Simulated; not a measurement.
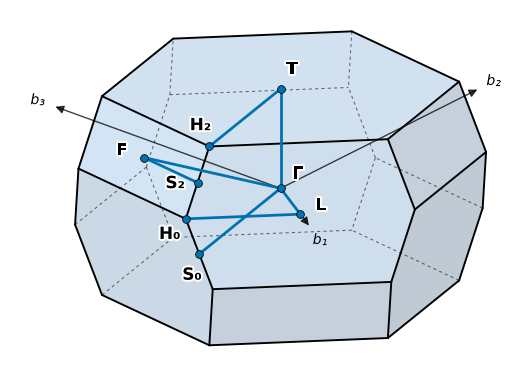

Crystal: YCuO2, the input geometry of an electronic-structure calculation (not necessarily at equilibrium); the starting structure was generated, so it need not be a known form of this composition. The first Brillouin zone and its special points. Geometry calculated from the standardised cell; symmetry tolerance 0.002 Å.

Space group R-3m, No. 166, hexagonal axes; a = 3.434 Å, b = 3.434 Å, c = 14.328 Å, α = 90.00°, β = 90.00°, γ = 120.00°.

Labels and path follow the convention of Hinuma et al. (2017), as computed by seekpath; the arrows show the directions of the reciprocal primitive vectors b₁, b₂, b₃, in which coordinates are given; lengths include the factor 2π.

Q: List the special points with their coordinates and distances from Γ.

A:
```json
{"point": "Γ", "k₁": "0", "k₂": "0", "k₃": "0", "length of k (1/Å)": "0.000"}
{"point": "T", "k₁": "1/2", "k₂": "1/2", "k₃": "1/2", "length of k (1/Å)": "0.658"}
{"point": "L", "k₁": "1/2", "k₂": "0", "k₃": "0", "length of k (1/Å)": "1.079"}
{"point": "F", "k₁": "1/2", "k₂": "0", "k₃": "1/2", "length of k (1/Å)": "1.144"}
{"point": "S₀", "k₁": "0.348", "k₂": "−0.348", "k₃": "0", "length of k (1/Å)": "1.272"}
{"point": "S₂", "k₁": "0.652", "k₂": "0", "k₃": "0.348", "length of k (1/Å)": "1.272"}
{"point": "H₀", "k₁": "1/2", "k₂": "−0.195", "k₃": "0.195", "length of k (1/Å)": "1.294"}
{"point": "H₂", "k₁": "0.805", "k₂": "0.195", "k₃": "1/2", "length of k (1/Å)": "1.294"}
```

Q: What is the zone's volume?

A: (2π)³ over the primitive cell's volume of 48.77 Å³: 5.09 Å⁻³.

The HSE06 single point behind this (4 atoms in its input) took 13 s of wall time on 4 threads (processor not recorded). Command: `dft run input.yaml --threads 4 --pin off --max-ram 3686MiB --backend cpu --events-out ev --progress --plain --runs-dir out`. The program was a development build.
